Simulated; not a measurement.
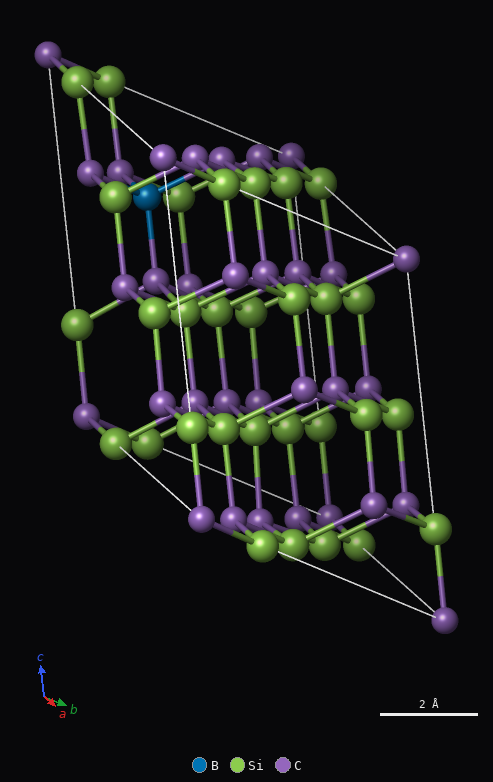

Fig. 1: The starting structure (ball-and-stick view of the cell of the calculation, seen slightly off an axis). An atom can appear more than once, as a periodic image. Near neighbours in the periodic cell (some may lie outside the picture): B has 4 C at 1.76 Å; Si has 4 C at 1.89 to 1.91 Å; C has 1 B at 1.76 Å and 3 Si at 1.91 Å; C has 4 Si at 1.89 to 1.91 Å.

Run report: Si15BC16 (charge −1), geometry relaxation (part 1 of 2)

- system: Si15BC16 (defect cell, 32 atoms in the cell, total charge −1)
- method: DFT PBEsol, scalar-relativistic, plane waves, PAW, no spin polarisation

The structure derives from a Materials Project entry. It belongs to a series of runs on one base structure; here: B_Si, charge -1, atoms relaxed at the host's cell.

What the program printed
```
Engine: dft, aarch64-unknown-linux-gnu
Pseudopotentials: kind: paw
Pseudopotential: B, paw, valence charge 3, recommended cutoff 420 eV (normal), B.paw
Pseudopotential: Si, paw, valence charge 4, recommended cutoff 420 eV (normal), Si.paw
Pseudopotential: C, paw, valence charge 4, recommended cutoff 420 eV (normal), C.paw
Functional definition: PBEsol
  exchange = pbesol_x
  correlation = pbesol_c
Crystal: 32 atoms, lattice volume = 330.797 Å³
Basis set: ecut = 420 eV, 6531 PW (Γ), exchange–correlation on 108×108×108 points (8 copies of the dense FFT grid, shifted against one another)
Bands: 96, of which v1, the nominal top of the filled ones, is band 64 counted from 1 (63 counted from 0)
Symmetry: 24 space group operations
Space group: I-43m (ITA 217), of the structure as read, at distance tolerance 6.9e-5 Å
k-points: 2 of 8 (time reversal used)
Non-local potential: B, projectors of the file, l = 0: 2, l = 1: 2, l = 2: 1
Non-local potential: Si, projectors of the file, l = 0: 2, l = 1: 2, l = 2: 2
Non-local potential: C, projectors of the file, l = 0: 2, l = 1: 2, l = 2: 1
PAW form: soft (Blöchl's): semilocal exchange-correlation on the pseudo side does not see the compensation charge
PAW frozen core: B, regenerated for the run's functional, and the local potential with it (the file was generated under x = pbe(κ = 0.804, μ = 0.2195149727645171), c = pbe(β = 0.06672455060314922))
PAW frozen core: Si, regenerated for the run's functional, and the local potential with it (the file was generated under x = pbe(κ = 0.804, μ = 0.2195149727645171), c = pbe(β = 0.06672455060314922))
PAW frozen core: C, regenerated for the run's functional, and the local potential with it (the file was generated under x = pbe(κ = 0.804, μ = 0.2195149727645171), c = pbe(β = 0.06672455060314922))
PAW one-centre angular grid: B, 110 points (default); XC on 64 Gauss nodes
PAW one-centre angular grid: Si, 110 points (default); XC on 64 Gauss nodes
PAW one-centre angular grid: C, 110 points (default); XC on 64 Gauss nodes
Initial density: superposition of atomic densities (neutral atoms scaled as one to the charged cell's electrons: chi_scale 0, normalization atom), corrected by the library's trained network
Initial wavefunctions: pseudopotential atomic-orbital guess
Functional: x = pbesol(κ = 0.804, μ = 0.12345679012345678), c = pbesol(β = 0.046)
SCF iter   1: F=—  HF=-13418.946570 eV  |F-HF|=—  |Δ(HF+E_count)|=         —  Δρ=1.20e-2  dr2=5.78e-1  ethr=1.77e-3  ⟨swp⟩=6.5  Hψ=908  notcnv=0  defer=12
preconditioner: auto → Resta (q_TF=auto, 2.329 Å⁻¹)  ε∞=4.9  [insulator: Δε(μ)=2.236 eV  Ē_g=11.755 eV  σ=0.020 eV  W_gap=1.00  n_scr=78 (ndim 8)  ℏωp=23.1 eV  f_vac=0.000  D(μ)=0.00/eV (n_scr^D=0)  ε∞_Penn≈4.9]
SCF iter   2: F=—  HF=-13418.776069 eV  |F-HF|=—  |Δ(HF+E_count)|=   1.71e-1  Δρ=3.15e-3  dr2=4.21e-2  ethr=4.52e-4  ⟨swp⟩=3.0  Hψ=361  notcnv=0  defer=44
SCF iter   3: F=—  HF=-13418.767209 eV  |F-HF|=—  |Δ(HF+E_count)|=   8.86e-3  Δρ=1.14e-3  dr2=4.14e-3  ethr=3.29e-5  ⟨swp⟩=2.5  Hψ=280  notcnv=0  defer=44
SCF iter   4: F=—  HF=-13418.767017 eV  |F-HF|=—  |Δ(HF+E_count)|=   1.92e-4  Δρ=1.31e-4  dr2=4.20e-5  ethr=3.23e-6  ⟨swp⟩=2.0  Hψ=276  notcnv=0  defer=44
iter 5 did not close the SCF: its close was put off for the readings that it lacked (scf_convergence_deferred on its scf_iter line)
SCF iter   5: F=-13418.767037 eV  HF=-13418.767036 eV  |F-HF|=1.20e-6  |Δ(HF+E_count)|=   1.86e-5  Δρ=4.13e-5  dr2=3.85e-6  ethr=3.28e-8  ⟨swp⟩=2.0  Hψ=247  notcnv=0  defer=44
SCF iter   6: F=-13418.767037 eV  HF=-13418.767038 eV  |F-HF|=4.38e-7  |Δ(HF+E_count)|=   2.19e-6  Δρ=1.07e-5  dr2=5.72e-7  ethr=3.00e-9  ⟨swp⟩=15.0  Hψ=1640  notcnv=0
SCF 1 converged in 6 iterations: F = -13418.767037 eV  dr2 = 5.72e-7
  greatest PAW one-centre occupation: 0.643 electrons in one spin orbital (limit 2), on the C atom at site 30 (counted from 0), in its partial waves of l = 0
relax step   1: F+E_penalty+E_count = -13418.76703743 eV  Δ(F+E_penalty+E_count) = +0.000e0 eV  max|allowed force component| = 2.443e-1 eV/Å  Δτ_max = 0.0000 Å  (6 SCF iters, dr2 threshold 2.25e-5 eV, accepted)
Initial density: handed on by an earlier stage of this run
Initial wavefunctions: those handed on with the density
iter 1 solved again at ethr=3.00e-6 eV; its pass at ethr=3.10e-3 eV (dr2=3.84e-3 eV) is discarded
SCF iter   1: F=—  HF=-13418.789358 eV  |F-HF|=—  |Δ(HF+E_count)|=         —  Δρ=1.12e-3  dr2=3.54e-3  ethr=3.00e-6  ⟨swp⟩=2.5  Hψ=571  notcnv=0  defer=44
preconditioner: auto → Resta (q_TF=auto, 2.329 Å⁻¹)  ε∞=4.8  [insulator: Δε(μ)=2.396 eV  Ē_g=11.813 eV  σ=0.020 eV  W_gap=1.00  n_scr=78 (ndim 8)  ℏωp=23.1 eV  f_vac=0.000  D(μ)=0.00/eV (n_scr^D=0)  ε∞_Penn≈4.8]
SCF iter   2: F=—  HF=-13418.788420 eV  |F-HF|=—  |Δ(HF+E_count)|=   9.38e-4  Δρ=4.36e-4  dr2=5.86e-4  ethr=2.76e-6  ⟨swp⟩=2.0  Hψ=255  notcnv=0  defer=44
SCF iter   3: F=—  HF=-13418.788283 eV  |F-HF|=—  |Δ(HF+E_count)|=   1.37e-4  Δρ=1.66e-4  dr2=8.31e-5  ethr=4.58e-7  ⟨swp⟩=2.0  Hψ=271  notcnv=0  defer=44
SCF iter   4: F=-13418.788263 eV  HF=-13418.788264 eV  |F-HF|=4.15e-7  |Δ(HF+E_count)|=   1.91e-5  Δρ=1.93e-5  dr2=1.61e-6  ethr=2.91e-9  ⟨swp⟩=14.5  Hψ=1621  notcnv=0
SCF 2 converged in 4 iterations: F = -13418.788263 eV  dr2 = 1.61e-6
relax step   2: F+E_penalty+E_count = -13418.78826342 eV  Δ(F+E_penalty+E_count) = -2.123e-2 eV  max|allowed force component| = 1.110e-1 eV/Å  Δτ_max = 0.0072 Å  (4 SCF iters, dr2 threshold 3.73e-6 eV, accepted)
SCF iter   1: F=—  HF=-13418.793454 eV  |F-HF|=—  |Δ(HF+E_count)|=         —  Δρ=8.48e-4  dr2=2.35e-3  ethr=1.51e-5  ⟨swp⟩=3.0  Hψ=397  notcnv=0  defer=44
preconditioner: auto → Resta (q_TF=auto, 2.329 Å⁻¹)  ε∞=4.8  [insulator: Δε(μ)=2.417 eV  Ē_g=11.813 eV  σ=0.020 eV  W_gap=1.00  n_scr=78 (ndim 8)  ℏωp=23.1 eV  f_vac=0.000  D(μ)=0.00/eV (n_scr^D=0)  ε∞_Penn≈4.8]
SCF iter   2: F=—  HF=-13418.792865 eV  |F-HF|=—  |Δ(HF+E_count)|=   5.89e-4  Δρ=3.33e-4  dr2=3.13e-4  ethr=1.84e-6  ⟨swp⟩=2.0  Hψ=298  notcnv=0  defer=44
SCF iter   3: F=—  HF=-13418.792808 eV  |F-HF|=—  |Δ(HF+E_count)|=   5.70e-5  Δρ=1.12e-4  dr2=2.96e-5  ethr=2.45e-7  ⟨swp⟩=2.0  Hψ=224  notcnv=0  defer=44
SCF iter   4: F=—  HF=-13418.792715 eV  |F-HF|=—  |Δ(HF+E_count)|=   9.31e-5  Δρ=1.76e-5  dr2=1.59e-6  ethr=2.31e-8  ⟨swp⟩=2.0  Hψ=271  notcnv=0  defer=44
SCF iter   5: F=-13418.792715 eV  HF=-13418.792715 eV  |F-HF|=7.09e-10  |Δ(HF+E_count)|=   1.63e-7  Δρ=4.02e-6  dr2=5.12e-8  ethr=7.81e-11  ⟨swp⟩=14.0  Hψ=1465  notcnv=0
SCF 3 converged in 5 iterations: F = -13418.792715 eV  dr2 = 5.12e-8
  greatest PAW one-centre occupation: 0.642 electrons in one spin orbital (limit 2), on the C atom at site 30 (counted from 0), in its partial waves of l = 0
relax step   3: F+E_penalty+E_count = -13418.79271508 eV  Δ(F+E_penalty+E_count) = -4.452e-3 eV  max|allowed force component| = 1.969e-2 eV/Å  Δτ_max = 0.0054 Å  (5 SCF iters, accepted)
```

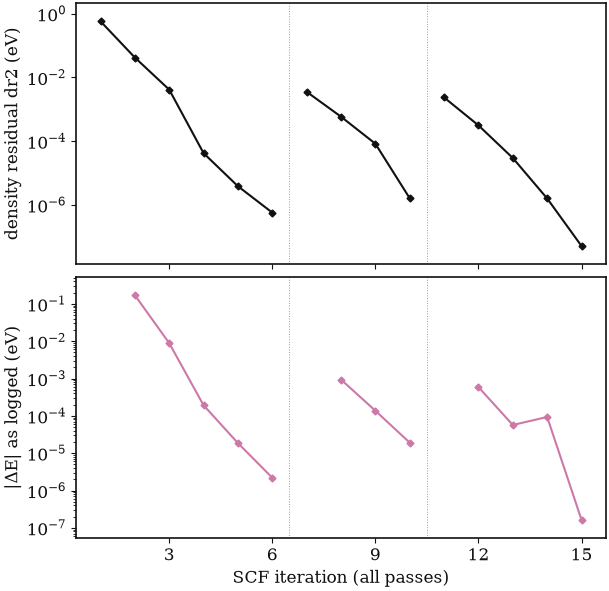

Fig. 2: Convergence of the self-consistent field: density residual dr2 and size of the energy change against the SCF iteration. The dotted lines part the SCF passes of the relaxation: geometry steps, rejected trials and re-solves on a re-selected basis. The passes take 6, 4 and 5 iterations.

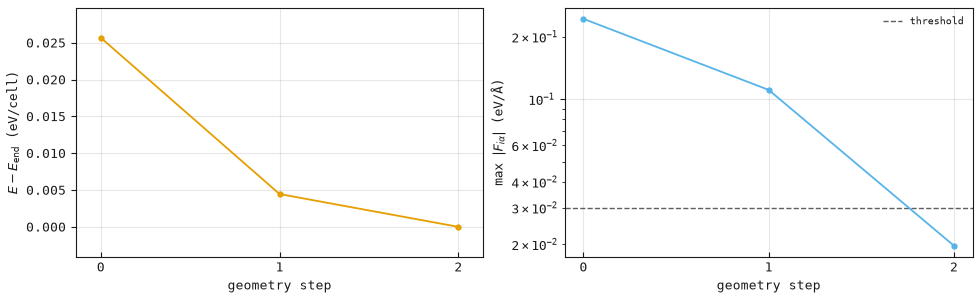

Fig. 3: Progress of the relaxation, step by step (the first geometry is step 0 here and step 1 in the log). After 2 geometry steps the energy has fallen by 25.7 meV per cell of the calculation. Largest force component: 0.24 eV/Å at the start, 0.02 eV/Å at the end. The largest moves, 0.012 Å, are those of 12 atoms (Si2, Si3, Si5, Si6 and others). Largest moves by element: Si 0.012 Å, C 0.002 Å. B stays in place. The lattice vectors keep their values. Among the contacts that change: Si10–C27 1.906 → 1.894 Å, Si10–C20 1.886 → 1.891 Å. (Atoms are counted from 1 in the order of the input.)

```
SCF converged after 5 iterations
Free energy (F): -13418.792715 eV
Harris-Foulkes:  -13418.792715 eV  (|F-HF|=7.09e-10)
Internal energy: -13418.792715 eV  (E = F + TS)
E sigma→0 (E₀):  -13418.792715 eV
Fermi energy:    9.985747 eV
--- Per-component energies (eV) ---
  E_band       = 426.096614
  E_kinetic    = 2166.804550
  E_local      = -1675.001840  (includes V_loc(G=0)·N_el)
  E_nonlocal   = 818.829666
  E_hartree    = 502.509138
  E_xc         = -1654.268279
  E_vxc        = -1741.499218  (∫ρ·V_xc dr)
  E_paw        = -9085.141662  (= ΣΔE_a)
  E_vpaw       = -148.054037  (= ΣTr[D̂ρ^β])
  E_aug_tail   = 0.000180  (compensation charges beyond the density's cutoff)
  E_ewald      = -4493.350198
  E_core_change = 0.825729  (= ΣΔE_core)
  E_smearing   = -0.000000  (= −TS)
  E_closure    = -0.000000  (closes the sum)
  E_deformation_potential = -17.737638  (in the stress; not in F)
  Σ components = -13418.792715   (vs F -13418.792715, Δ=0.00e0)
--- Forces (eV/Å), atoms counted from 1 ---
  atom   1  B      0.00000000     0.00000000     0.00000000
  atom   2  Si     0.00014573     0.00178330     0.00014573
  atom   3  Si    -0.00014573     0.00014573    -0.00178330
  atom   4  Si    -0.00000000     0.00000000    -0.00000000
  atom   5  Si     0.00178330     0.00014573     0.00014573
  atom   6  Si    -0.00014573     0.00178330    -0.00014573
  atom   7  Si    -0.00014573    -0.00014573     0.00178330
  atom   8  Si    -0.00000000    -0.00000000    -0.00000000
  atom   9  Si     0.00014573    -0.00178330    -0.00014573
  atom  10  Si    -0.00178330    -0.00014573     0.00014573
  atom  11  Si     0.00014573    -0.00014573    -0.00178330
  atom  12  Si     0.00000000     0.00000000     0.00000000
  atom  13  Si    -0.00014573    -0.00178330     0.00014573
  atom  14  Si    -0.00178330     0.00014573    -0.00014573
  atom  15  Si     0.00014573     0.00014573     0.00178330
  atom  16  Si     0.00178330    -0.00014573    -0.00014573
  atom  17  C     -0.01969034     0.01969034     0.01969034
  atom  18  C      0.00273436     0.00273436     0.01002455
  atom  19  C      0.00273436    -0.00273436    -0.01002455
  atom  20  C     -0.00273436    -0.01002455     0.00273436
  atom  21  C      0.01002455    -0.00273436    -0.00273436
  atom  22  C     -0.01002455     0.00273436    -0.00273436
  atom  23  C     -0.01002455    -0.00273436     0.00273436
  atom  24  C     -0.00273436     0.00273436    -0.01002455
  atom  25  C      0.01969034     0.01969034    -0.01969034
  atom  26  C     -0.00273436    -0.00273436     0.01002455
  atom  27  C      0.01969034    -0.01969034     0.01969034
  atom  28  C      0.01002455     0.00273436     0.00273436
  atom  29  C      0.00273436    -0.01002455    -0.00273436
  atom  30  C     -0.00273436     0.01002455    -0.00273436
  atom  31  C      0.00273436     0.01002455     0.00273436
  atom  32  C     -0.01969034    -0.01969034    -0.01969034
  max |Σ_I F_I| component: 6.94e-18 eV/Å
--- Charged-cell corrections in eV (Makov–Payne, q = -1.000 e, ε = 10.436) ---
  F (periodic)     = -13418.792715  (uncorrected; the corrections below are reported, never added to it)
  E_corr1          = +0.288135  (monopole, q²α_M/2εL)
  F Makov-Payne    = -13418.504580  (F + E_corr1; no measured alignment; for a localised charge, not one spread in a band: unchecked)
  no potential alignment in this run, which stands beside a crystal: run the host's input off dft write-host-input, and read the two finished runs by dft place-levels (neither reads a slab, a wire or a sheet, whose cell leaves a vacuum)
--- Band table (eV) ---
  k-point 0: bands = ["-5.0325", "-5.0325", "-5.0325", "-4.8333", "-2.3128", "-2.3128", "-2.3128", "-2.2901", "-2.2901", "-2.2677", "-2.2677", "-2.2677", "-2.0116", "-2.0116", "-2.0116", "-1.9893", "2.0557", "2.0557", "2.0557", "2.1124", "2.1124", "2.1127", "2.1127", "2.1127", "2.1774", "2.1774", "2.1774", "2.3839", "4.8759", "4.9163", "4.9163", "4.9163", "5.1248", "5.1580", "5.1580", "5.1580", "5.2728", "5.2728", "5.2728", "5.2758", "5.2758", "5.2758", "5.3073", "5.3073", "6.7974", "6.7974", "6.7974", "6.8866", "6.9136", "6.9136", "6.9312", "6.9312", "6.9312", "6.9833", "6.9833", "6.9833", "8.6030", "8.6030", "8.6030", "8.6072", "8.6072", "8.7768", "8.7768", "8.7768", "12.6440", "12.7406", "12.7406", "12.7406", "12.7649", "12.7649", "12.7871", "12.7871", "12.7871", "13.0887", "13.0887", "13.0887", "14.8125", "15.0734", "15.0734", "15.0734", "16.4950", "16.4950", "16.4950", "16.8647", "16.8647", "16.8647", "16.9198", "16.9198", "16.9860", "16.9860", "16.9860", "17.0292", "17.0292", "17.0292", "17.2772", "17.3211"]
  k-point 1: bands = ["-5.7786", "-4.2790", "-4.2267", "-4.2267", "-4.1036", "-2.9406", "-2.9139", "-2.9139", "-2.8641", "-2.6402", "-1.7740", "-1.6986", "-1.6986", "-1.5588", "-0.9806", "-0.9806", "1.5670", "1.6311", "1.6315", "1.6315", "1.6963", "1.7746", "2.3234", "2.3679", "2.3679", "2.4803", "3.2952", "3.8781", "3.9111", "3.9111", "3.9293", "4.6988", "4.7433", "4.7433", "4.7768", "5.1098", "5.1293", "5.1293", "5.1305", "6.2505", "6.2647", "6.2647", "6.2863", "6.3388", "6.3654", "6.3654", "6.4195", "6.4195", "6.4330", "6.7567", "6.8122", "6.8122", "6.8638", "7.8843", "7.9386", "7.9386", "7.9953", "8.1146", "8.1146", "8.1287", "8.1733", "8.2662", "8.6131", "8.6131", "11.1947", "12.1826", "12.1826", "13.8448", "14.0443", "14.0877", "14.0877", "14.1127", "14.3685", "14.4527", "14.5468", "14.5468", "14.7691", "14.9222", "14.9960", "15.0112", "15.0112", "15.0882", "15.3420", "16.0516", "16.2842", "16.2842", "16.2866", "16.3505", "16.6384", "16.7016", "16.7016", "16.7039", "16.8361", "16.8361", "17.0122", "17.0454"]
```

The PBEsol relaxation behind this (32 atoms in its input) took 4.8 s (wall time) on 8 threads of Arm Neoverse V2, with a peak memory of 0.66 GiB. Command: `dft run input.yaml --threads 8 --pin off --max-ram 16384MiB --backend cpu --events-out ev --progress --plain --runs-dir out`. The machine was shared, and the program was a development build.
